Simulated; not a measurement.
# MgB$_{2}$: geometry relaxation (part 1 of 2)

The run: geometry relaxation of MgB$_{2}$ (P6/mmm, 3 atoms in the cell). Method and program: DFT, PBE, plane waves, PAW, no spin polarisation.

The structure derives from a Materials Project entry. Some settings of this run were made unusual or wrong on purpose. Figures and captions count atoms from 1; the log counts them from 0 in places.

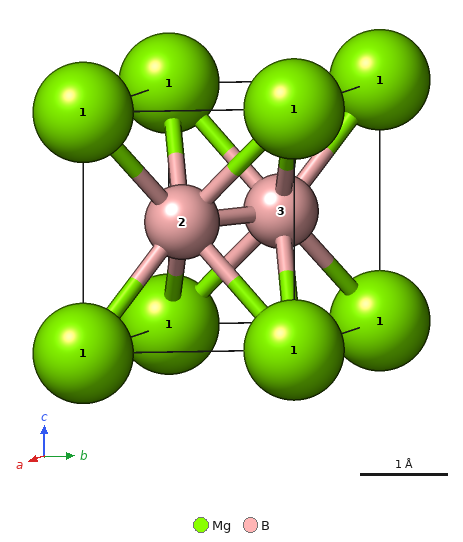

Figure 1. The structure as given in the input (ball-and-stick view of the cell of the calculation, seen slightly off an axis; atoms are numbered from 1 in the order of the input). Near neighbours in the crystal (not all of them lie inside the picture): Mg has 12 B at 2.00 Å; B has 3 B at 1.41 Å and 6 Mg at 2.00 Å.

## The input
```yaml
crystal:
  lattice:
    - [2.45020965, 0.0, 0.0]
    - [-1.22510483, 2.1219438, 0.0]
    - [0.0, 0.0, 2.81669638]
  atoms:
    - { symbol: Mg, position: [0.0, 0.0, 0.0] }
    - { symbol: B, position: [0.66666667, 0.33333333, 0.5] }
    - { symbol: B, position: [0.33333333, 0.66666667, 0.5] }
basis:
  ecutwfc: 420
kpoints:
  mp_grid: { grid: [18, 18, 14] }
hamiltonian:
  xc: pbe
scf:
  occupations: { method: gaussian, width: 0.1 }
  max_iter: 60
output:
  forces: true
  eigenvalues: true
  stress: true
relax:
  adjacent_minimum: "off"
  f_tol: 0.01
  max_steps: 80
  cell: { stress_tol: 0.05 }
```

Launch command:
```bash
dft run input.yaml --threads 1 --pin off --max-ram 2560MiB --backend cpu --events-out ev --progress --plain --runs-dir out
```

## What the program printed
```
The last accepted step is kept in [file] (removed where the run ends without a failure and the disk answers)
Engine: dft, aarch64-unknown-linux-gnu
Pseudopotentials: kind: paw
Pseudopotential: Mg, paw, valence charge 10, recommended cutoff 420 eV (normal), Mg.paw
Pseudopotential: B, paw, valence charge 3, recommended cutoff 420 eV (normal), B.paw
Functional definition: PBE
  parameter kappa = 0.804
  parameter beta = 0.06672455060314922
  exchange = pbe_x(kappa = kappa, mu = beta*pi^2/3)
  correlation = pbe_c(beta = beta)
Crystal: 3 atoms, lattice volume = 14.645 Å³
Basis set: ecut = 420 eV, 291 PW (Γ), exchange–correlation on 36×36×40 points (8 copies of the dense FFT grid, shifted against one another)
Bands: 12, of which v1, the nominal top of the filled ones, is band 8 counted from 1 (7 counted from 0)
Symmetry: 24 space group operations
Space group: P6/mmm (ITA 191), of the structure as read, at distance tolerance 2.4e-5 Å
k-points: 296 of 4536
Non-local potential: Mg, projectors of the file, l = 0: 3, l = 1: 2, l = 2: 1
Non-local potential: B, projectors of the file, l = 0: 2, l = 1: 2, l = 2: 1
PAW form: soft (Blöchl's): semilocal exchange-correlation on the pseudo side does not see the compensation charge
PAW one-centre angular grid: Mg, 110 points (default); XC on 64 Gauss nodes
PAW one-centre angular grid: B, 110 points (default); XC on 64 Gauss nodes
Initial density: superposition of atomic densities (neutral atoms: chi_scale 0, normalization atom), corrected by the library's trained network
Initial wavefunctions: pseudopotential atomic-orbital guess
Functional: x = pbe(κ = 0.804, μ = 0.2195149727645171), c = pbe(β = 0.06672455060314922)
SCF iter   1: F=—  HF=-2226.954847 eV  |F-HF|=—  |Δ(HF+E_count)|=         —  Δρ=1.90e-2  dr2=3.12e-2  ethr=1.77e-3  ⟨swp⟩=5.2  Hψ=21170  notcnv=0
preconditioner: auto → none  [metal: Δε(μ)=0.017 eV  Ē_g=17.246 eV  σ=0.100 eV  W_gap=0.10  n_scr=2 (ndim 8)  ℏωp=27.4 eV  f_vac=0.000  D(μ)=0.60/eV (n_scr^D=2)  sad-step TF]
SCF iter   2: F=—  HF=-2226.946655 eV  |F-HF|=—  |Δ(HF+E_count)|=   8.19e-3  Δρ=1.14e-2  dr2=1.20e-2  ethr=1.95e-4  ⟨swp⟩=1.5  Hψ=6070  notcnv=0  defer=3
SCF iter   3: F=—  HF=-2226.942007 eV  |F-HF|=—  |Δ(HF+E_count)|=   4.65e-3  Δρ=1.03e-3  dr2=1.14e-4  ethr=7.50e-5  ⟨swp⟩=2.8  Hψ=5655  notcnv=0  defer=3
SCF iter   4: F=—  HF=-2226.942016 eV  |F-HF|=—  |Δ(HF+E_count)|=   8.91e-6  Δρ=2.77e-4  dr2=1.30e-5  ethr=7.15e-7  ⟨swp⟩=2.1  Hψ=5823  notcnv=0  defer=3
SCF iter   5: F=—  HF=-2226.942010 eV  |F-HF|=—  |Δ(HF+E_count)|=   5.96e-6  Δρ=7.07e-5  dr2=7.12e-7  ethr=8.13e-8  ⟨swp⟩=2.0  Hψ=4529  notcnv=0  defer=3
SCF iter   6: F=-2226.942010 eV  HF=-2226.942010 eV  |F-HF|=4.75e-9  |Δ(HF+E_count)|=   2.28e-7  Δρ=9.15e-6  dr2=6.45e-9  ethr=6.25e-10  ⟨swp⟩=6.4  Hψ=17272  notcnv=0
SCF 1 converged in 6 iterations: F = -2226.942010 eV  dr2 = 6.45e-9
  greatest PAW one-centre occupation: 1.002 electrons in one spin orbital (limit 2), on the Mg atom at site 0 (counted from 0), in its partial waves of l = 1
relax step   1: F+E_penalty+E_count = -2226.94201009 eV  Δ(F+E_penalty+E_count) = +0.000e0 eV  max|allowed force component| = 8.327e-17 eV/Å  Δτ_max = 0.0000 Å  P = +345.495 GPa  Ω = 14.645 Å³  (6 SCF iters, dr2 threshold 1.00e-7 eV, accepted)
Crystal: 3 atoms, lattice volume = 16.580 Å³
Basis set: ecut = 420 eV, 339 PW (Γ), exchange–correlation on 36×36×40 points (8 copies of the dense FFT grid, shifted against one another)
Initial density: handed on by an earlier stage of this run
Initial wavefunctions: those handed on with the density
iter 1 solved again at ethr=2.35e-3 eV; its pass at ethr=3.10e-3 eV (dr2=3.76e-1 eV) is discarded
SCF iter   1: F=—  HF=-2230.580423 eV  |F-HF|=—  |Δ(HF+E_count)|=         —  Δρ=3.98e-2  dr2=3.77e-1  ethr=2.35e-3  ⟨swp⟩=1.0  Hψ=24826  notcnv=0
preconditioner: auto → none  [metal: Δε(μ)=0.027 eV  Ē_g=15.838 eV  σ=0.100 eV  W_gap=0.15  n_scr=2 (ndim 8)  ℏωp=25.8 eV  f_vac=0.000  D(μ)=0.49/eV (n_scr^D=2)]
SCF iter   2: F=—  HF=-2230.431178 eV  |F-HF|=—  |Δ(HF+E_count)|=   1.49e-1  Δρ=7.27e-3  dr2=5.65e-3  ethr=2.35e-3  ⟨swp⟩=2.3  Hψ=5994  notcnv=0
SCF iter   3: F=—  HF=-2230.428034 eV  |F-HF|=—  |Δ(HF+E_count)|=   3.14e-3  Δρ=3.20e-3  dr2=1.04e-3  ethr=3.53e-5  ⟨swp⟩=2.4  Hψ=7284  notcnv=0
SCF iter   4: F=—  HF=-2230.427547 eV  |F-HF|=—  |Δ(HF+E_count)|=   4.88e-4  Δρ=3.08e-4  dr2=6.58e-6  ethr=6.47e-6  ⟨swp⟩=2.0  Hψ=5969  notcnv=0
SCF iter   5: F=—  HF=-2230.427560 eV  |F-HF|=—  |Δ(HF+E_count)|=   1.35e-5  Δρ=4.64e-5  dr2=1.21e-7  ethr=1.87e-9  ⟨swp⟩=7.1  Hψ=19530  notcnv=0
SCF iter   6: F=-2230.427561 eV  HF=-2230.427561 eV  |F-HF|=1.44e-9  |Δ(HF+E_count)|=   2.49e-7  Δρ=7.18e-6  dr2=3.73e-9  ethr=7.56e-10  ⟨swp⟩=4.9  Hψ=14119  notcnv=0
SCF 2 converged in 6 iterations: F = -2230.427561 eV  dr2 = 3.73e-9
  greatest PAW one-centre occupation: 1.001 electrons in one spin orbital (limit 2), on the Mg atom at site 0 (counted from 0), in its partial waves of l = 1
relax step   2: F+E_penalty+E_count = -2230.42756075 eV  Δ(F+E_penalty+E_count) = -3.486e0 eV  max|allowed force component| = 9.098e-17 eV/Å  Δτ_max = 0.0000 Å  P = +224.626 GPa  Ω = 16.580 Å³  energy of the carried Pulay correction = -4.159e-3 eV  (6 SCF iters, dr2 threshold 3.00e-7 eV, accepted)
Crystal: 3 atoms, lattice volume = 18.837 Å³
Basis set: ecut = 420 eV, 365 PW (Γ), exchange–correlation on 36×36×40 points (8 copies of the dense FFT grid, shifted against one another)
iter 1 solved again at ethr=2.12e-3 eV; its pass at ethr=3.10e-3 eV (dr2=3.38e-1 eV) is discarded
SCF iter   1: F=—  HF=-2233.079089 eV  |F-HF|=—  |Δ(HF+E_count)|=         —  Δρ=3.43e-2  dr2=3.40e-1  ethr=2.12e-3  ⟨swp⟩=1.0  Hψ=24211  notcnv=0
preconditioner: auto → none  [metal: Δε(μ)=0.013 eV  Ē_g=14.644 eV  σ=0.100 eV  W_gap=0.07  n_scr=2 (ndim 8)  ℏωp=24.2 eV  f_vac=0.000  D(μ)=0.53/eV (n_scr^D=2)]
SCF iter   2: F=—  HF=-2232.948088 eV  |F-HF|=—  |Δ(HF+E_count)|=   1.31e-1  Δρ=5.76e-3  dr2=4.51e-3  ethr=2.12e-3  ⟨swp⟩=2.1  Hψ=5863  notcnv=0
SCF iter   3: F=—  HF=-2232.945459 eV  |F-HF|=—  |Δ(HF+E_count)|=   2.63e-3  Δρ=2.60e-3  dr2=8.47e-4  ethr=2.82e-5  ⟨swp⟩=1.8  Hψ=6511  notcnv=0
SCF iter   4: F=—  HF=-2232.944945 eV  |F-HF|=—  |Δ(HF+E_count)|=   5.14e-4  Δρ=2.11e-4  dr2=3.49e-6  ethr=5.30e-6  ⟨swp⟩=2.1  Hψ=5507  notcnv=0
SCF iter   5: F=—  HF=-2232.944963 eV  |F-HF|=—  |Δ(HF+E_count)|=   1.85e-5  Δρ=3.00e-5  dr2=4.74e-8  ethr=1.87e-9  ⟨swp⟩=7.0  Hψ=19174  notcnv=0
SCF iter   6: F=-2232.944963 eV  HF=-2232.944963 eV  |F-HF|=1.56e-9  |Δ(HF+E_count)|=   7.33e-8  Δρ=5.13e-6  dr2=2.34e-9  ethr=2.97e-10  ⟨swp⟩=2.1  Hψ=12025  notcnv=0
SCF 3 converged in 6 iterations: F = -2232.944963 eV  dr2 = 2.34e-9
  greatest PAW one-centre occupation: 1.000 electrons in one spin orbital (limit 2), on the Mg atom at site 0 (counted from 0), in its partial waves of l = 1
relax step   3: F+E_penalty+E_count = -2232.94496336 eV  Δ(F+E_penalty+E_count) = -2.517e0 eV  max|allowed force component| = 8.635e-17 eV/Å  Δτ_max = 0.0000 Å  P = +136.012 GPa  Ω = 18.837 Å³  energy of the carried Pulay correction = -8.407e-3 eV  (6 SCF iters, dr2 threshold 3.00e-7 eV, accepted)
Crystal: 3 atoms, lattice volume = 21.378 Å³
Basis set: ecut = 420 eV, 407 PW (Γ), exchange–correlation on 36×36×40 points (8 copies of the dense FFT grid, shifted against one another)
iter 1 solved again at ethr=1.77e-3 eV; its pass at ethr=3.10e-3 eV (dr2=2.84e-1 eV) is discarded
SCF iter   1: F=—  HF=-2234.668565 eV  |F-HF|=—  |Δ(HF+E_count)|=         —  Δρ=2.84e-2  dr2=2.85e-1  ethr=1.77e-3  ⟨swp⟩=1.0  Hψ=23951  notcnv=0
preconditioner: auto → none  [metal: Δε(μ)=0.032 eV  Ē_g=13.520 eV  σ=0.100 eV  W_gap=0.18  n_scr=8 (ndim 8)  ℏωp=22.7 eV  f_vac=0.000  D(μ)=0.59/eV (n_scr^D=2)]
SCF iter   2: F=—  HF=-2234.562889 eV  |F-HF|=—  |Δ(HF+E_count)|=   1.06e-1  Δρ=4.37e-3  dr2=3.42e-3  ethr=1.77e-3  ⟨swp⟩=2.1  Hψ=5777  notcnv=0
SCF iter   3: F=—  HF=-2234.560631 eV  |F-HF|=—  |Δ(HF+E_count)|=   2.26e-3  Δρ=1.97e-3  dr2=6.14e-4  ethr=2.14e-5  ⟨swp⟩=2.7  Hψ=7651  notcnv=0
SCF iter   4: F=—  HF=-2234.560257 eV  |F-HF|=—  |Δ(HF+E_count)|=   3.74e-4  Δρ=7.94e-4  dr2=8.52e-5  ethr=3.84e-6  ⟨swp⟩=1.9  Hψ=4679  notcnv=0
SCF iter   5: F=—  HF=-2234.560189 eV  |F-HF|=—  |Δ(HF+E_count)|=   6.75e-5  Δρ=1.85e-4  dr2=4.11e-6  ethr=5.32e-7  ⟨swp⟩=2.4  Hψ=5359  notcnv=0
SCF iter   6: F=-2234.560186 eV  HF=-2234.560186 eV  |F-HF|=2.15e-8  |Δ(HF+E_count)|=   3.36e-6  Δρ=2.00e-5  dr2=3.29e-8  ethr=1.87e-9  ⟨swp⟩=6.8  Hψ=19107  notcnv=0
SCF 4 converged in 6 iterations: F = -2234.560186 eV  dr2 = 3.29e-8
relax step   4: F+E_penalty+E_count = -2234.56018566 eV  Δ(F+E_penalty+E_count) = -1.615e0 eV  max|allowed force component| = 7.093e-17 eV/Å  Δτ_max = 0.0000 Å  P = +74.537 GPa  Ω = 21.378 Å³  energy of the carried Pulay correction = -1.257e-2 eV  (6 SCF iters, dr2 threshold 3.00e-7 eV, accepted)
Crystal: 3 atoms, lattice volume = 24.170 Å³
Basis set: ecut = 420 eV, 455 PW (Γ), exchange–correlation on 36×36×40 points (8 copies of the dense FFT grid, shifted against one another)
iter 1 solved again at ethr=1.43e-3 eV; its pass at ethr=3.10e-3 eV (dr2=2.29e-1 eV) is discarded
SCF iter   1: F=—  HF=-2235.541357 eV  |F-HF|=—  |Δ(HF+E_count)|=         —  Δρ=2.34e-2  dr2=2.30e-1  ethr=1.43e-3  ⟨swp⟩=1.0  Hψ=23740  notcnv=0
preconditioner: auto → none  [metal: Δε(μ)=0.011 eV  Ē_g=12.494 eV  σ=0.100 eV  W_gap=0.06  n_scr=8 (ndim 8)  ℏωp=21.4 eV  f_vac=0.000  D(μ)=0.68/eV (n_scr^D=2)]
SCF iter   2: F=—  HF=-2235.458496 eV  |F-HF|=—  |Δ(HF+E_count)|=   8.29e-2  Δρ=3.21e-3  dr2=2.46e-3  ethr=1.43e-3  ⟨swp⟩=2.1  Hψ=5792  notcnv=0  defer=1
SCF iter   3: F=—  HF=-2235.456769 eV  |F-HF|=—  |Δ(HF+E_count)|=   1.73e-3  Δρ=1.45e-3  dr2=4.06e-4  ethr=1.53e-5  ⟨swp⟩=2.5  Hψ=7625  notcnv=0  defer=1
SCF iter   4: F=—  HF=-2235.456434 eV  |F-HF|=—  |Δ(HF+E_count)|=   3.34e-4  Δρ=3.72e-4  dr2=1.95e-5  ethr=2.54e-6  ⟨swp⟩=2.1  Hψ=5419  notcnv=0  defer=1
SCF iter   5: F=—  HF=-2235.456458 eV  |F-HF|=—  |Δ(HF+E_count)|=   2.32e-5  Δρ=6.65e-5  dr2=5.62e-7  ethr=1.22e-7  ⟨swp⟩=2.7  Hψ=5824  notcnv=0  defer=1
SCF iter   6: F=-2235.456457 eV  HF=-2235.456457 eV  |F-HF|=1.23e-9  |Δ(HF+E_count)|=   2.70e-7  Δρ=4.58e-6  dr2=2.90e-9  ethr=1.87e-9  ⟨swp⟩=5.1  Hψ=16952  notcnv=0
SCF 5 converged in 6 iterations: F = -2235.456457 eV  dr2 = 2.90e-9
relax step   5: F+E_penalty+E_count = -2235.45645734 eV  Δ(F+E_penalty+E_count) = -8.963e-1 eV  max|allowed force component| = 1.357e-16 eV/Å  Δτ_max = 0.0000 Å  P = +31.754 GPa  Ω = 24.170 Å³  energy of the carried Pulay correction = -1.653e-2 eV  (6 SCF iters, dr2 threshold 3.00e-7 eV, accepted)
Crystal: 3 atoms, lattice volume = 26.828 Å³
Basis set: ecut = 420 eV, 527 PW (Γ), exchange–correlation on 36×36×40 points (8 copies of the dense FFT grid, shifted against one another)
iter 1 solved again at ethr=8.22e-4 eV; its pass at ethr=3.10e-3 eV (dr2=1.32e-1 eV) is discarded
SCF iter   1: F=—  HF=-2235.796130 eV  |F-HF|=—  |Δ(HF+E_count)|=         —  Δρ=1.63e-2  dr2=1.33e-1  ethr=8.22e-4  ⟨swp⟩=1.0  Hψ=23554  notcnv=0
preconditioner: auto → none  [metal: Δε(μ)=0.012 eV  Ē_g=11.674 eV  σ=0.100 eV  W_gap=0.07  n_scr=8 (ndim 8)  ℏωp=20.3 eV  f_vac=0.000  D(μ)=0.75/eV (n_scr^D=2)]
SCF iter   2: F=—  HF=-2235.749082 eV  |F-HF|=—  |Δ(HF+E_count)|=   4.70e-2  Δρ=2.18e-3  dr2=1.48e-3  ethr=8.22e-4  ⟨swp⟩=2.0  Hψ=5703  notcnv=0
SCF iter   3: F=—  HF=-2235.747985 eV  |F-HF|=—  |Δ(HF+E_count)|=   1.10e-3  Δρ=9.61e-4  dr2=2.09e-4  ethr=9.27e-6  ⟨swp⟩=2.5  Hψ=7113  notcnv=0
SCF iter   4: F=—  HF=-2235.747872 eV  |F-HF|=—  |Δ(HF+E_count)|=   1.13e-4  Δρ=2.02e-4  dr2=6.30e-6  ethr=1.31e-6  ⟨swp⟩=2.4  Hψ=5586  notcnv=0
SCF iter   5: F=-2235.747863 eV  HF=-2235.747863 eV  |F-HF|=6.13e-8  |Δ(HF+E_count)|=   8.53e-6  Δρ=3.67e-5  dr2=1.87e-7  ethr=1.87e-9  ⟨swp⟩=6.9  Hψ=19420  notcnv=0
SCF 6 converged in 5 iterations: F = -2235.747863 eV  dr2 = 1.87e-7
relax step   6: F+E_penalty+E_count = -2235.74786313 eV  Δ(F+E_penalty+E_count) = -2.914e-1 eV  max|allowed force component| = 2.190e-16 eV/Å  Δτ_max = 0.0000 Å  P = +5.772 GPa  Ω = 26.828 Å³  energy of the carried Pulay correction = -1.983e-2 eV  (5 SCF iters, dr2 threshold 3.00e-7 eV, accepted)
Crystal: 3 atoms, lattice volume = 27.591 Å³
Basis set: ecut = 420 eV, 539 PW (Γ), exchange–correlation on 36×36×40 points (8 copies of the dense FFT grid, shifted against one another)
iter 1 solved again at ethr=4.73e-5 eV; its pass at ethr=3.10e-3 eV (dr2=7.57e-3 eV) is discarded
SCF iter   1: F=—  HF=-2235.763062 eV  |F-HF|=—  |Δ(HF+E_count)|=         —  Δρ=3.85e-3  dr2=7.58e-3  ethr=4.73e-5  ⟨swp⟩=1.0  Hψ=23355  notcnv=0
preconditioner: auto → none  [metal: Δε(μ)=0.036 eV  Ē_g=11.523 eV  σ=0.100 eV  W_gap=0.20  n_scr=8 (ndim 8)  ℏωp=20.0 eV  f_vac=0.000  D(μ)=0.61/eV (n_scr^D=2)]
SCF iter   2: F=—  HF=-2235.760254 eV  |F-HF|=—  |Δ(HF+E_count)|=   2.81e-3  Δρ=4.73e-4  dr2=6.73e-5  ethr=4.73e-5  ⟨swp⟩=2.0  Hψ=4478  notcnv=0
SCF iter   3: F=—  HF=-2235.760304 eV  |F-HF|=—  |Δ(HF+E_count)|=   4.94e-5  Δρ=2.19e-4  dr2=1.08e-5  ethr=4.20e-7  ⟨swp⟩=2.3  Hψ=5750  notcnv=0
SCF iter   4: F=—  HF=-2235.760294 eV  |F-HF|=—  |Δ(HF+E_count)|=   9.91e-6  Δρ=8.85e-5  dr2=1.79e-6  ethr=6.72e-8  ⟨swp⟩=1.4  Hψ=4149  notcnv=0
SCF iter   5: F=-2235.760292 eV  HF=-2235.760292 eV  |F-HF|=8.14e-8  |Δ(HF+E_count)|=   2.04e-6  Δρ=1.80e-5  dr2=7.43e-8  ethr=1.87e-9  ⟨swp⟩=5.3  Hψ=17064  notcnv=0
SCF 7 converged in 5 iterations: F = -2235.760292 eV  dr2 = 7.43e-8
relax step   7: F+E_penalty+E_count = -2235.76029150 eV  Δ(F+E_penalty+E_count) = -1.243e-2 eV  max|allowed force component| = 1.357e-16 eV/Å  Δτ_max = 0.0000 Å  P = -0.039 GPa  Ω = 27.591 Å³  energy of the carried Pulay correction = -2.071e-2 eV  (5 SCF iters, dr2 threshold 3.00e-7 eV, accepted)
Basis set: ecut = 420 eV, 539 PW (Γ), exchange–correlation on 48×48×48 points (8 copies of the dense FFT grid, shifted against one another)
Initial wavefunctions: pseudopotential atomic-orbital guess (no wavefunctions were taken with the density)
iter 1 solved again at ethr=8.06e-6 eV; its pass at ethr=3.10e-3 eV (dr2=1.29e-3 eV) is discarded
SCF iter   1: F=—  HF=-2235.996043 eV  |F-HF|=—  |Δ(HF+E_count)|=         —  Δρ=4.53e-3  dr2=1.15e-3  ethr=8.06e-6  ⟨swp⟩=2.6  Hψ=27075  notcnv=0
preconditioner: auto → none  [metal: Δε(μ)=0.028 eV  Ē_g=11.547 eV  σ=0.100 eV  W_gap=0.15  n_scr=8 (ndim 8)  ℏωp=20.0 eV  f_vac=0.000  D(μ)=0.56/eV (n_scr^D=2)]
SCF iter   2: F=—  HF=-2235.997295 eV  |F-HF|=—  |Δ(HF+E_count)|=   1.25e-3  Δρ=2.13e-3  dr2=1.85e-4  ethr=7.17e-6  ⟨swp⟩=2.0  Hψ=5617  notcnv=0
SCF iter   3: F=—  HF=-2235.997930 eV  |F-HF|=—  |Δ(HF+E_count)|=   6.36e-4  Δρ=5.27e-4  dr2=1.41e-5  ethr=1.16e-6  ⟨swp⟩=2.0  Hψ=5642  notcnv=0
SCF iter   4: F=—  HF=-2235.997984 eV  |F-HF|=—  |Δ(HF+E_count)|=   5.33e-5  Δρ=1.13e-4  dr2=1.22e-6  ethr=8.84e-8  ⟨swp⟩=2.0  Hψ=4720  notcnv=0
SCF iter   5: F=—  HF=-2235.997986 eV  |F-HF|=—  |Δ(HF+E_count)|=   2.01e-6  Δρ=1.04e-5  dr2=1.23e-8  ethr=7.61e-9  ⟨swp⟩=2.0  Hψ=4717  notcnv=0
SCF iter   6: F=—  HF=-2235.997986 eV  |F-HF|=—  |Δ(HF+E_count)|=   3.97e-9  Δρ=1.46e-6  dr2=2.36e-10  ethr=7.71e-11  ⟨swp⟩=2.7  Hψ=6348  notcnv=0
SCF iter   7: F=-2235.997986 eV  HF=-2235.997986 eV  |F-HF|=3.64e-12  |Δ(HF+E_count)|=  1.37e-10  Δρ=1.56e-7  dr2=2.19e-12  ethr=1.00e-12  ⟨swp⟩=5.6  Hψ=14483  notcnv=0
SCF 8 converged in 7 iterations: F = -2235.997986 eV  dr2 = 2.19e-12
  greatest PAW one-centre occupation: 1.000 electrons in one spin orbital (limit 2), on the Mg atom at site 0 (counted from 0), in its partial waves of l = 0
relax step   8: F+E_penalty+E_count = -2235.99798584 eV  Δ(F+E_penalty+E_count) = -2.377e-1 eV  max|allowed force component| = 8.018e-17 eV/Å  Δτ_max = 0.0000 Å  P = +7.136 GPa  Ω = 27.591 Å³  stress off target by 7.40e0 GPa  SCF on the basis re-selected at this cell (its energy is not comparable with the rows above)  (7 SCF iters)
basis re-selected at this cell: Δ(F+E_penalty+E_count) = -2.377e-1 eV, ΔP = +7.175 GPa vs the last step (what re-selecting the basis moved, of the pressure what is left beyond the Pulay correction that the steps carried, after the strain that the cell walked since its last selection, with what the two solves' SCF thresholds leave and, on support functions, any second-order correction that the steps lacked; it is no measure of the basis error at this ecutwfc). The dense FFT grid was sized anew with the basis: this SCF ran on 24×24×24 points, the steps before it on 18×18×20, so part of this shift can come from that change (see relax.cell in the input reference). This SCF's stress stands 7.40e0 GPa from its target on what of the cell is left free (relax.cell.stress_tol is 5.00e-2 GPa) and its largest allowed force component is 8.02e-17 eV/Å (relax.f_tol is 1.00e-2 eV/Å): not within both, so this SCF does not close the relaxation
Crystal: 3 atoms, lattice volume = 28.608 Å³
Basis set: ecut = 420 eV, 563 PW (Γ), exchange–correlation on 48×48×48 points (8 copies of the dense FFT grid, shifted against one another)
iter 1 solved again at ethr=7.44e-5 eV; its pass at ethr=3.10e-3 eV (dr2=1.19e-2 eV) is discarded
```

Cost: the run behind this (3 atoms in its input) took 69 s (wall time) on one thread of Arm Neoverse V1, with a peak memory of 0.37 GiB. The host was shared, and the program was a development build.
